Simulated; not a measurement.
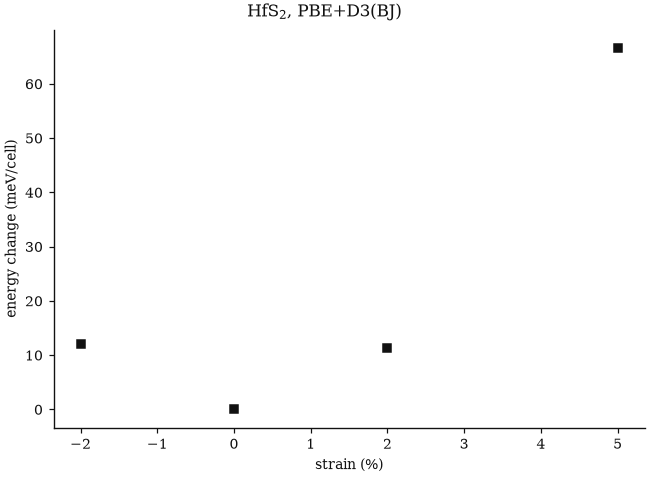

The plot gives the computed energy change against strain for HfS₂ (a slab or sheet, periodic in two directions).

Cell as given: a = 3.618 Å, b = 3.618 Å, c = 31.826 Å, α = 90.00°, β = 90.00°, γ = 120.00°; 3 atoms.

Method: a free-standing sheet under strain in its plane, atoms relaxed at each strain, energy counts from the given unstrained cell, the sheet is isolated along c, plane waves with PAW datasets, Γ-centred k mesh. Level: PBE with D3(BJ), no spin polarisation.

wave cutoff 420 eV; k mesh 12×12×1; occupations Gaussian; smearing width 0.02 eV; boundary isolated; strain kind along x.

The numbers behind the figure:

```tsv
strain (%)	energy change (meV/cell)
-2	12.09
0	0.00
2	11.31
5	66.60
```

Time and hardware: 4 timed runs behind this (inputs of 3 atoms) took 2.6 to 4.6 min of wall time each, on one thread of Intel Xeon at 2.5 GHz (Skylake/Cascade Lake). The hosts were shared, so the times are rough. The program was a development build.
